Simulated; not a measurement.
**Run report: Ti27BO27, single-point calculation (part 1 of 3)**

- system: Ti27BO27 (defect cell, 55 atoms in the cell)
- method: DFT PBE, scalar-relativistic, plane waves, PAW, spin-polarised

The structure derives from a Materials Project entry.

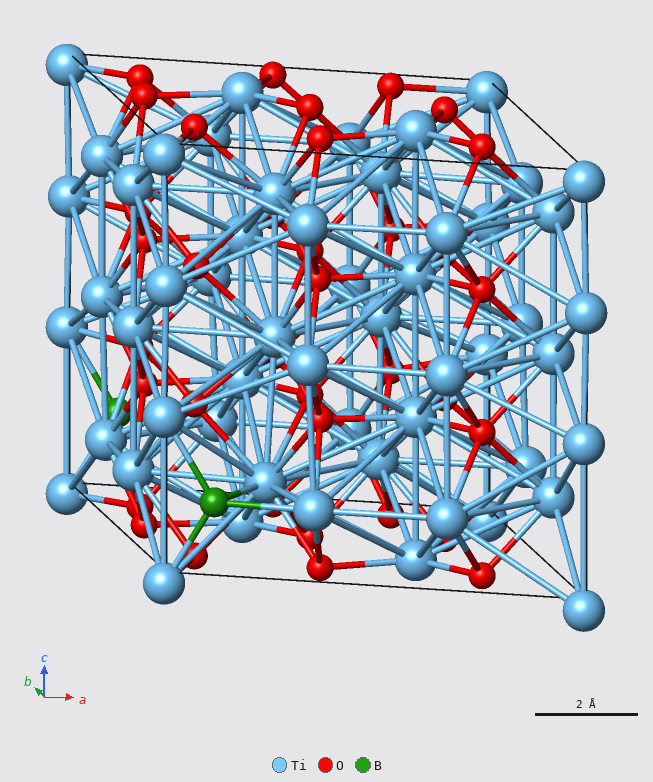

**Figure 1.** The input geometry (ball-and-stick view of the cell of the calculation, seen slightly off an axis). An atom can appear more than once, as a periodic image.

### Summary

| quantity | value |
| --- | --- |
| outcome | converged |
| electrons treated | 489 |
| free energy | −83033.8183 eV |
| Fermi energy | 15.908 eV |
| gap on the k-point mesh | none (metallic) |
| net moment of the cell | 0.00 μB |
| integrated absolute moment | 0.00 μB |
| largest force (length of the vector) | 0.042 eV/Å |
| hardware | 8 threads of Arm Neoverse V2, 24 GiB of memory available, shared host |
| wall time | 4.8 min (CPU time 38 min) |
| peak memory | 7.1 GiB |

Warnings of the run: starting moments were lost or changed.

### Input
```yaml
crystal:
  lattice:
    - [7.483632, 4.320677, 0.0]
    - [-7.483632, 4.320677, 0.0]
    - [0.0, 0.0, 8.61994]
  atoms:
    - { symbol: Ti, position: [-0.0009028297, 0.3378385016, 0.1666088846] }
    - { symbol: Ti, position: [-0.0006850972, 0.3381484218, 0.5014705477] }
    - { symbol: Ti, position: [-0.0006843398, 0.3381399468, 0.8317519108] }
    - { symbol: Ti, position: [0.3506637816, -0.0035140881, 0.166599391], spin: 0.2 }
    - { symbol: Ti, position: [0.3370536633, 0.0021799375, 0.5035851766] }
    - { symbol: Ti, position: [0.3370517322, 0.002179744, 0.8296236369] }
    - { symbol: Ti, position: [0.6581766058, 0.6618229807, 0.1666046631] }
    - { symbol: Ti, position: [0.6648833896, 0.6667077463, 0.4991419259] }
    - { symbol: Ti, position: [0.6648804911, 0.66670467, 0.834074231] }
    - { symbol: Ti, position: [0.0132999245, 0.6830581964, 0.1665953961] }
    - { symbol: Ti, position: [0.0003092129, 0.6676942598, 0.5027166001] }
    - { symbol: Ti, position: [0.0002996416, 0.6676755743, 0.8304829022] }
    - { symbol: Ti, position: [0.3033884142, 0.2932685149, 0.1666103709], spin: 0.2 }
    - { symbol: Ti, position: [0.3350268616, 0.3360685707, 0.4999908723] }
    - { symbol: Ti, position: [0.3350201809, 0.3360669464, 0.8332294836] }
    - { symbol: Ti, position: [0.6688423085, 0.0020456205, 0.1666058837] }
    - { symbol: Ti, position: [0.6672224112, 0.0017723261, 0.5011777662] }
    - { symbol: Ti, position: [0.6672269421, 0.0017734135, 0.832036172] }
    - { symbol: Ti, position: [-0.0055652093, 0.0037960247, -0.0275587296], spin: 0.2 }
    - { symbol: Ti, position: [-0.0055680554, 0.0038095525, 0.3608033402], spin: 0.2 }
    - { symbol: Ti, position: [-0.0005697031, 0.0024243317, 0.6666140076] }
    - { symbol: Ti, position: [0.3337810507, 0.6650606539, -0.0006852379] }
    - { symbol: Ti, position: [0.3337794167, 0.6650651406, 0.3338906351] }
    - { symbol: Ti, position: [0.3332577737, 0.6665118237, 0.6666063914] }
    - { symbol: Ti, position: [0.671695706, 0.3397286111, -0.0002746219] }
    - { symbol: Ti, position: [0.6716942747, 0.3397330756, 0.3334890604] }
    - { symbol: Ti, position: [0.6693334882, 0.3374961485, 0.6666023227] }
    - { symbol: O, position: [0.0711080751, 0.5395289676, 0.0016607929] }
    - { symbol: O, position: [0.0711090454, 0.5395384058, 0.331546197] }
    - { symbol: O, position: [0.0698783744, 0.5370704178, 0.6666023477] }
    - { symbol: O, position: [0.4125161137, 0.2039557817, -0.0060094631] }
    - { symbol: O, position: [0.4125324203, 0.2039641048, 0.3392240206] }
    - { symbol: O, position: [0.4072255423, 0.2056545936, 0.6666040085] }
    - { symbol: O, position: [0.7341643016, 0.8678079115, -0.0018039016] }
    - { symbol: O, position: [0.7341653543, 0.8678103161, 0.335019091] }
    - { symbol: O, position: [0.7366071238, 0.8696355694, 0.6666100414] }
    - { symbol: O, position: [0.1364203587, 0.8657832616, -0.0197161248] }
    - { symbol: O, position: [0.1364352302, 0.8658058566, 0.3529068045] }
    - { symbol: O, position: [0.1332623014, 0.8710041107, 0.6666063055] }
    - { symbol: O, position: [0.4642703316, 0.5330770361, 0.0017104492] }
    - { symbol: O, position: [0.4642758938, 0.5330753597, 0.3315008879] }
    - { symbol: O, position: [0.4653249007, 0.5360381962, 0.6666092766] }
    - { symbol: O, position: [0.798246831, 0.2036041413, -0.0004801776] }
    - { symbol: O, position: [0.7982440776, 0.2036038105, 0.3336953412] }
    - { symbol: O, position: [0.797740782, 0.2039183564, 0.6666063081] }
    - { symbol: O, position: [0.1283085, 0.2700108211, -0.0106143439] }
    - { symbol: O, position: [0.1283169985, 0.2700183473, 0.3438409896] }
    - { symbol: O, position: [0.1325976268, 0.2666814524, 0.6666144067] }
    - { symbol: O, position: [0.4676213778, 0.9285070933, -0.0055131026] }
    - { symbol: O, position: [0.4676244325, 0.9285049969, 0.338718543] }
    - { symbol: O, position: [0.4663204362, 0.9298699293, 0.6666031893] }
    - { symbol: O, position: [0.8013462537, 0.6037309358, 0.0024287069] }
    - { symbol: O, position: [0.8013503937, 0.6037382601, 0.3307822912] }
    - { symbol: O, position: [0.7976368446, 0.598980987, 0.6666019026] }
    - { symbol: B, position: [0.1173277399, 0.0163149851, 0.166637488], spin: 0.2 }
magnetization:
  spin_polarized: true
basis:
  ecutwfc: 420
  fft_grid_basis: typed
kpoints:
  mp_grid: { grid: [3, 3, 2] }
hamiltonian:
  xc: pbe
  pseudopotentials: { kind: paw }
scf:
  occupations: { method: gaussian, width: 0.05 }
output:
  forces: true
  stress: false
  eigenvalues: true
  bader: true
  write_density: true
  volumetric_format: npy
  populations: true
```

Run as:
```bash
dft run input.yaml --threads 8 --pin off --max-ram 16384MiB --backend cpu --events-out ev --progress --plain --runs-dir out
```

### What the program printed
```
Engine: dft, aarch64-unknown-linux-gnu
Pseudopotentials: kind: paw
Pseudopotential: Ti, paw, valence charge 12, recommended cutoff 420 eV (normal), Ti.paw
Pseudopotential: O, paw, valence charge 6, recommended cutoff 420 eV (normal), O.paw
Pseudopotential: B, paw, valence charge 3, recommended cutoff 420 eV (normal), B.paw
Functional definition: PBE
  parameter kappa = 0.804
  parameter beta = 0.06672455060314922
  exchange = pbe_x(kappa = kappa, mu = beta*pi^2/3)
  correlation = pbe_c(beta = beta)
Crystal: 55 atoms, lattice volume = 557.440 Å³
Basis set: ecut = 420 eV, 10907 PW (Γ), exchange–correlation on 120×120×120 points (8 copies of the dense FFT grid, shifted against one another)
Bands: 300, of which v1, the nominal top of the filled ones, is band 245 counted from 1 (244 counted from 0)
Symmetry: 1 space group operations
Space group: P1 (ITA 1), of the structure as read, at distance tolerance 8.2e-5 Å
Magnetic group: BNS 1.1 (UNI 1), of the structure as read, at distance tolerance 8.2e-5 Å
k-points: 10 of 18 (time reversal used)
Non-local potential: Ti, projectors of the file, l = 0: 3, l = 1: 2, l = 2: 3, l = 3: 1
Non-local potential: O, projectors of the file, l = 0: 2, l = 1: 2, l = 2: 1
Non-local potential: B, projectors of the file, l = 0: 2, l = 1: 2, l = 2: 1
PAW form: soft (Blöchl's): semilocal exchange-correlation on the pseudo side does not see the compensation charge
PAW one-centre angular grid: Ti, 590 points (default); XC on 64 Gauss nodes
PAW one-centre angular grid: O, 110 points (default); XC on 64 Gauss nodes
PAW one-centre angular grid: B, 110 points (default); XC on 64 Gauss nodes
Initial density: superposition of atomic densities (chi_scale 0.1, normalization cell, long waves kept (reshape's long-wave potential 0.10 eV rms))
Starting moments: Σ|m| = 1 μB on 5 of 55 sites
Initial wavefunctions: pseudopotential atomic-orbital guess
Functional: x = pbe(κ = 0.804, μ = 0.2195149727645171), c = pbe(β = 0.06672455060314922)
SCF iter   1: F=—  HF=-83035.441551 eV  |F-HF|=—  |Δ(HF+E_count)|=         —  Δρ=5.73e-2 (↑5.63e-2 ↓5.73e-2)  dr2=1.17e2  dr2_m=6.98e-2  M=0.069 μB ∫|m|=0.158 μB  β_m=0.30  ethr=3.10e-3  ⟨swp⟩=5.8  Hψ=22647  notcnv=0  defer=12
Mixer restart at iter 1: flushing history
preconditioner: auto → Kerker (q_TF=auto, 2.669 Å⁻¹)  [metal: Δε(μ)=0.011 eV  Ē_g=9.105 eV  σ=0.050 eV  W_gap=0.12  n_scr=198 (ndim 8)  ℏωp=26.0 eV  f_vac=0.000  D(μ)=9.90/eV (n_scr^D=58)]
spin=Collinear: Kerker preconditioning applied to the charge; magnetization (m = ρ↑ − ρ↓) channel mixes plain (no charge-response kernel on spin).
SCF iter   2: F=—  HF=-83030.624346 eV  |F-HF|=—  |Δ(HF+E_count)|=    4.82e0  Δρ=2.64e-2 (↑2.45e-2 ↓2.64e-2)  dr2=2.24e1  dr2_m=3.83e-2  M=0.024 μB ∫|m|=0.125 μB  β_m=0.32  ethr=3.10e-3  ⟨swp⟩=3.0  Hψ=11531  notcnv=0  defer=973
SCF iter   3: F=—  HF=-83033.229307 eV  |F-HF|=—  |Δ(HF+E_count)|=    2.60e0  Δρ=1.78e-2 (↑1.62e-2 ↓1.78e-2)  dr2=1.57e1  dr2_m=1.89e-2  M=0.015 μB ∫|m|=0.111 μB  β_m=0.58  ethr=3.10e-3  ⟨swp⟩=2.2  Hψ=7596  notcnv=0  defer=975
SCF iter   4: F=—  HF=-83034.574220 eV  |F-HF|=—  |Δ(HF+E_count)|=    1.34e0  Δρ=9.45e-3 (↑9.18e-3 ↓9.45e-3)  dr2=4.77e0  dr2_m=1.57e-3  M=0.005 μB ∫|m|=0.059 μB  β_m=0.67  ethr=3.10e-3  ⟨swp⟩=3.0  Hψ=8526  notcnv=0  defer=974
SCF iter   5: F=—  HF=-83033.072316 eV  |F-HF|=—  |Δ(HF+E_count)|=    1.50e0  Δρ=5.01e-3 (↑4.93e-3 ↓5.01e-3)  dr2=6.43e-1  dr2_m=1.31e-4  M=-0.002 μB ∫|m|=0.013 μB  β_m=0.75  ethr=9.76e-4  ⟨swp⟩=3.4  Hψ=9351  notcnv=0  defer=966
SCF iter   6: F=—  HF=-83033.833016 eV  |F-HF|=—  |Δ(HF+E_count)|=   7.61e-1  Δρ=4.23e-3 (↑4.23e-3 ↓4.23e-3)  dr2=7.00e-1  dr2_m=4.90e-6  M=-0.000 μB ∫|m|=0.009 μB  β_m=0.65  ethr=1.31e-4  ⟨swp⟩=3.1  Hψ=11436  notcnv=0  defer=970
SCF iter   7: F=—  HF=-83033.820551 eV  |F-HF|=—  |Δ(HF+E_count)|=   1.25e-2  Δρ=1.32e-3 (↑1.32e-3 ↓1.32e-3)  dr2=5.57e-2  dr2_m=1.29e-6  M=-0.000 μB ∫|m|=0.005 μB  β_m=0.71  ethr=1.31e-4  ⟨swp⟩=2.1  Hψ=9073  notcnv=0  defer=972
SCF iter   8: F=—  HF=-83033.822709 eV  |F-HF|=—  |Δ(HF+E_count)|=   2.16e-3  Δρ=1.09e-3 (↑1.09e-3 ↓1.09e-3)  dr2=4.96e-2  dr2_m=2.87e-7  M=0.000 μB ∫|m|=0.002 μB  β_m=0.63  ethr=1.14e-5  ⟨swp⟩=2.0  Hψ=10548  notcnv=0  defer=972
SCF iter   9: F=—  HF=-83033.818301 eV  |F-HF|=—  |Δ(HF+E_count)|=   4.41e-3  Δρ=4.15e-4 (↑4.11e-4 ↓4.15e-4)  dr2=6.58e-3  dr2_m=6.62e-7  M=-0.000 μB ∫|m|=0.002 μB  β_m=0.61  ethr=1.02e-5  ⟨swp⟩=2.0  Hψ=9160  notcnv=0  defer=972
SCF iter  10: F=—  HF=-83033.817696 eV  |F-HF|=—  |Δ(HF+E_count)|=   6.05e-4  Δρ=1.74e-4 (↑1.74e-4 ↓1.71e-4)  dr2=1.29e-3  dr2_m=1.08e-7  M=-0.000 μB ∫|m|=0.001 μB  β_m=0.62  ethr=1.35e-6  ⟨swp⟩=2.0  Hψ=9054  notcnv=0  defer=972
SCF iter  11: F=—  HF=-83033.817958 eV  |F-HF|=—  |Δ(HF+E_count)|=   2.62e-4  Δρ=1.05e-4 (↑1.05e-4 ↓1.04e-4)  dr2=4.13e-4  dr2_m=9.48e-8  M=-0.000 μB ∫|m|=0.001 μB  β_m=0.63  ethr=2.64e-7  ⟨swp⟩=2.0  Hψ=6602  notcnv=0  defer=972
SCF iter  12: F=—  HF=-83033.817981 eV  |F-HF|=—  |Δ(HF+E_count)|=   2.30e-5  Δρ=6.05e-5 (↑6.03e-5 ↓6.05e-5)  dr2=1.33e-4  dr2_m=3.51e-8  M=-0.000 μB ∫|m|=0.000 μB  β_m=0.65  ethr=8.45e-8  ⟨swp⟩=2.0  Hψ=7964  notcnv=0  defer=972
SCF iter  13: F=—  HF=-83033.817988 eV  |F-HF|=—  |Δ(HF+E_count)|=   7.31e-6  Δρ=3.72e-5 (↑3.71e-5 ↓3.72e-5)  dr2=5.85e-5  dr2_m=6.75e-9  M=-0.000 μB ∫|m|=0.000 μB  β_m=0.60  ethr=2.73e-8  ⟨swp⟩=2.0  Hψ=9054  notcnv=0  defer=972
SCF iter  14: F=—  HF=-83033.818253 eV  |F-HF|=—  |Δ(HF+E_count)|=   2.64e-4  Δρ=2.11e-5 (↑2.11e-5 ↓2.11e-5)  dr2=1.70e-5  dr2_m=1.83e-9  M=0.000 μB ∫|m|=0.000 μB  β_m=0.60  ethr=1.20e-8  ⟨swp⟩=2.0  Hψ=9314  notcnv=0  defer=972
SCF iter  15: F=—  HF=-83033.818253 eV  |F-HF|=—  |Δ(HF+E_count)|=   9.43e-8  Δρ=1.55e-5 (↑1.54e-5 ↓1.55e-5)  dr2=8.17e-6  dr2_m=2.73e-10  M=0.000 μB ∫|m|=0.000 μB  β_m=0.53  ethr=3.48e-9  ⟨swp⟩=2.0  Hψ=10874  notcnv=0  defer=972
SCF iter  16: F=—  HF=-83033.818252 eV  |F-HF|=—  |Δ(HF+E_count)|=   4.73e-7  Δρ=5.52e-6 (↑5.52e-6 ↓5.49e-6)  dr2=1.33e-6  dr2_m=6.72e-11  M=0.000 μB ∫|m|=0.000 μB  β_m=0.62  ethr=1.67e-9  ⟨swp⟩=2.0  Hψ=6604  notcnv=0  defer=972
SCF iter  17: F=—  HF=-83033.818252 eV  |F-HF|=—  |Δ(HF+E_count)|=   2.45e-7  Δρ=4.00e-6 (↑4.00e-6 ↓4.00e-6)  dr2=6.74e-7  dr2_m=1.60e-11  M=0.000 μB ∫|m|=0.000 μB  β_m=0.58  ethr=2.72e-10  ⟨swp⟩=2.0  Hψ=9718  notcnv=0  defer=972
SCF iter  18: F=—  HF=-83033.818252 eV  |F-HF|=—  |Δ(HF+E_count)|=   6.28e-8  Δρ=1.98e-6 (↑1.98e-6 ↓1.98e-6)  dr2=1.59e-7  dr2_m=6.59e-12  M=0.000 μB ∫|m|=0.000 μB  β_m=0.59  ethr=1.38e-10  ⟨swp⟩=2.1  Hψ=7960  notcnv=0  defer=972
SCF iter  19: F=—  HF=-83033.818252 eV  |F-HF|=—  |Δ(HF+E_count)|=   1.06e-8  Δρ=1.25e-6 (↑1.25e-6 ↓1.24e-6)  dr2=6.10e-8  dr2_m=2.84e-12  M=0.000 μB ∫|m|=0.000 μB  β_m=0.60  ethr=3.26e-11  ⟨swp⟩=2.0  Hψ=7146  notcnv=0  defer=972
SCF iter  20: F=-83033.818252 eV  HF=-83033.818252 eV  |F-HF|=3.77e-8  |Δ(HF+E_count)|=   9.60e-9  Δρ=9.84e-7 (↑9.84e-7 ↓9.76e-7)  dr2=4.50e-8  dr2_m=1.23e-12  M=0.000 μB ∫|m|=0.000 μB  ethr=1.25e-11  ⟨swp⟩=12.4  Hψ=30893  notcnv=0
SCF 1 converged in 20 iterations: F = -83033.818252 eV  dr2 = 4.50e-8
  greatest PAW one-centre occupation: 0.999 electrons in one spin orbital (limit 2), on the Ti atom at site 5 (counted from 0), in its partial waves of l = 0
```

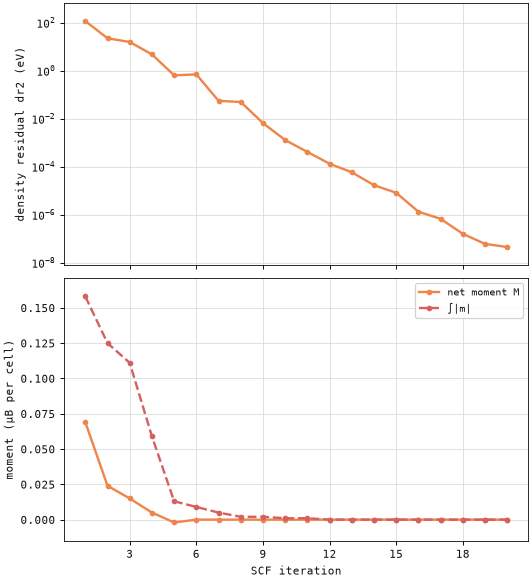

**Figure 2.** Convergence of the self-consistent field: density residual dr2 and magnetic moment against the SCF iteration. The residual falls almost steadily, with no more than small rises. The net moment stays at 0.0 μB per cell, and ∫|m| falls to zero.

```
WARN: the starting moments were not kept: the SCF closed with an absolute magnetisation of 6.5e-6 μB, where they sum to 1 μB in size (5 sites). That is at most 0.1 of that sum. Measured as dr2_m measures the in/out step, that magnetisation stands 2.0e-12 eV from none, at or under the dr2_threshold of 1.0e-7 eV: it is no larger than a step whose dr2_m would equal this threshold. The system may hold no moment; this SCF shows only that its start led to no more than that. To try another start: raise the starting moments (crystal.atoms[].spin, magnetization.per_species, magnetization.initial_magnetization, or on a non-collinear deck that types none of these the spinor_matrix: blocks that start its atoms; where the total moment is fixed, keep their sum and leave initial_magnetization as it is; typed ones take the place of any that the run laid by itself, positive ones on a crystal's lanthanoids without a Hubbard term where scf.initial_density.shell_occupations: [] is typed) or, if the notice of its spin-set hold's release reads "site moments contracting" or "site moments show no strong build", lengthen the hold (scf.mixing.spin_hold: { on: { confirm: 4 } }). Each may lead to a state that holds a moment. A second SCF, from the converged charge density, with the starting moments and any scf.initial_density.shell_occupations laid on it anew, would have followed, and was not run: the deck does not ask for one (magnetization.retry_lost_moments is false, the default). To let it run, set magnetization.retry_lost_moments: true and run the deck again, where that key's refused combinations let it; where memory then withholds it, that run's warning says so.
SCF converged after 20 iterations
Magnetization: 0.0000 μB (244.5000 up, 244.5000 down)
Absolute magnetization: 0.0000 μB (∫|ρ↑−ρ↓|, with the PAW one-centre terms)
Spin contamination: 0.0000 ħ² per cell (⟨S²⟩ above its minimum at these occupations)
Per-site moments (μB) at R_I (Å): [(1.0303717848647214e-6, 0.8615135168774724), (-1.2337472687577348e-7, 0.8344132312619215), (-1.2270165033166045e-7, 0.8343983331282233), (2.3773203946983007e-7, 0.8414692501435388), (-3.1417467389250447e-8, 0.8289271650882248), (-2.6314483824419456e-8, 0.8289241473834218), (1.7802318664359243e-7, 0.8455246317590824), (-9.386905725075689e-8, 0.8592909517806943), (-9.328096639745861e-8, 0.8592894153566291), (-1.861256562116635e-7, 0.8680878063980983), (1.4902623307263908e-8, 0.8217234147133209), (2.362595798146493e-9, 0.8216921790600866), (-3.9721253754685457e-7, 0.8612305897543906), (5.035858910780368e-8, 0.8562397307923855), (4.124469819227949e-8, 0.8562556515131026), (-4.6588548274745704e-7, 0.866329571901504), (1.6116735392460308e-8, 0.8498747537106331), (4.313350429899673e-9, 0.8498730988246704), (1.3411447804931383e-7, 0.8069329448607374), (1.298121029346928e-7, 0.8068562063352368), (2.4213326753128897e-8, 0.811349520549611), (-3.3072453146096384e-8, 0.8103025196661602), (-3.99829904101956e-8, 0.810343529503169), (-3.590151625281544e-8, 0.8104678127541243), (5.788614577258665e-9, 0.8006501614800561), (1.9439249744702164e-9, 0.8005959457759407), (-7.018256388175973e-8, 0.8072500527989355), (-2.650989846499094e-8, 0.8111778603773582), (-2.618658965292058e-8, 0.8111700976542001), (3.9870720685557665e-9, 0.8130912352227881), (-1.513388151319946e-8, 0.8006501614800561), (-1.4811090392745586e-8, 0.8005959457759407), (4.2983754994046397e-10, 0.8091316346054005), (-8.702129334120966e-9, 0.8089257195125884), (-8.285966548217332e-9, 0.8089268184644226), (-1.1786765652730651e-8, 0.811349520549611), (-4.832864117717932e-8, 0.8216921790600866), (-4.7357738731739384e-8, 0.8217234147133209), (-1.1445061481443808e-8, 0.8188444254771131), (-4.1039731280015034e-9, 0.8103025196661602), (-2.847360802525484e-9, 0.810343529503169), (-1.6664257747929818e-9, 0.8104678127541243), (-1.6986286861077325e-8, 0.8110589095195402), (-1.6264123523069588e-8, 0.8110698606686466), (8.246094753210433e-9, 0.8087999887203213), (-3.1209407008172147e-8, 0.824014733668347), (-2.9973735582979756e-8, 0.8240011006931678), (-1.174740470319944e-8, 0.8157696664885693), (-1.775689585573773e-8, 0.8134748554177269), (-1.672262133290238e-8, 0.8134548064381419), (-3.796918139411809e-9, 0.8130009648248555), (-9.679103000053853e-9, 0.8150744611324773), (-8.92879732591156e-9, 0.8150832809873273), (2.9576931503576217e-9, 0.8072500527989355), (1.163402006628316e-7, 0.8068562063352368)]
Free energy (F): -83033.818252 eV
Harris-Foulkes:  -83033.818252 eV  (|F-HF|=3.77e-8)
Internal energy: -83033.808488 eV  (E = F + TS)
E sigma→0 (E₀):  -83033.813370 eV
Entropy (-TS):   -0.009765 eV (-0.178 meV/atom)
Fermi energy:    15.908245 eV
--- Per-component energies (eV) ---
  E_band       = -3177.288642
  E_kinetic    = 12251.703360
  E_local      = -26945.714985  (includes V_loc(G=0)·N_el)
  E_nonlocal   = 1511.140410
  E_hartree    = 10761.289767
  E_xc         = -4700.429643
  E_vxc        = -5936.153732  (∫ρ·V_xc dr)
  E_paw        = -32635.928496  (= ΣΔE_a)
  E_vpaw       = -5580.911945  (= ΣTr[D̂ρ^β])
  E_aug_tail   = 0.069532  (compensation charges beyond the density's cutoff)
  E_ewald      = -43275.938432
  E_smearing   = -0.009765  (= −TS)
  E_closure    = 0.000000  (closes the sum)
  Σ components = -83033.818252   (vs F -83033.818252, Δ=0.00e0)
```
